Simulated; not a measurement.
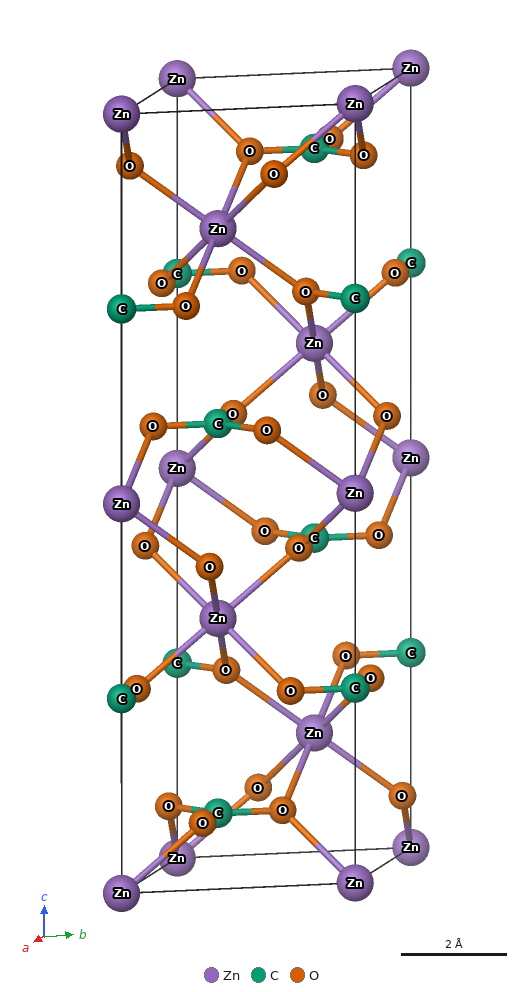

Ball-and-stick representation of a periodic structure, projected slightly off an axis. The parallelepiped is the conventional unit cell. Cell: a = 4.67 Å, b = 4.67 Å, c = 15.07 Å, α = 90.00°, β = 90.00°, γ = 120.00°.

Where the cell comes from: a structure as deposited in the Crystallography Open Database, scaled to 100.9 % of the listed volume. No relaxation was applied. It was run through an electronic-structure code as a DFT input.

**In words:**

Chemical formula ZnCO3. The atoms follow space group R-3c (No. 167); the Bravais lattice is rhombohedral (trigonal R). Counting shared atoms by their share gives 6 Zn, 6 C, 18 O, or 30 atoms. The Zn atoms are each bonded to six O in an octahedral arrangement at about 2.1 Å. The coordination shell of C holds three O in a trigonal planar arrangement at about 1.3 Å. The coordination shell of O holds two Zn and one C in a distorted trigonal planar arrangement (about 2.1 Å to Zn, 1.3 Å to C). The bonds build a three-dimensional framework.

Run with DFT, PAW plane waves, PBE and these settings: wavefunction cutoff 420 eV, k-points about 0.23 Å⁻¹ apart, Fermi-Dirac smearing of 0.1 eV, no spin polarisation.

**What does the calculation say: metal or gapped?**

An insulator at this level, with a gap of 3.73 eV on the k-mesh.

**What are the atomic charges by Bader's partition?**

Zn +1.40 e; C +2.22 e; O -1.21 e.

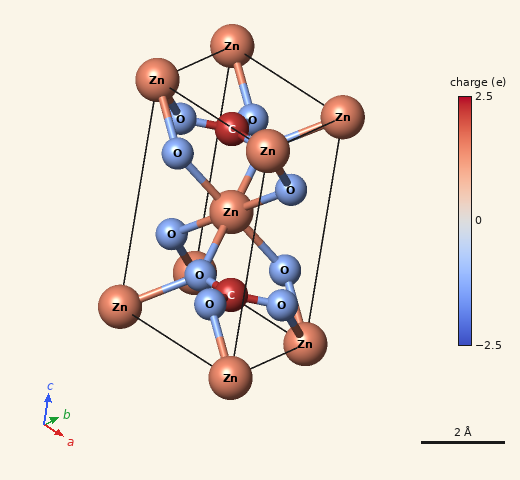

The atoms coloured by those charges. The run's cell of 10 atoms is drawn, so axes and origin can differ from the first picture.

**Does the calculation find this structure at rest?**

No. The largest force is 0.09 eV/Å, on O. The pressure is 4.3 GPa, so the cell would expand.

The run behind this (10 atoms in its input) took 80 s of wall time on one thread (processor not recorded). The program was a development build.
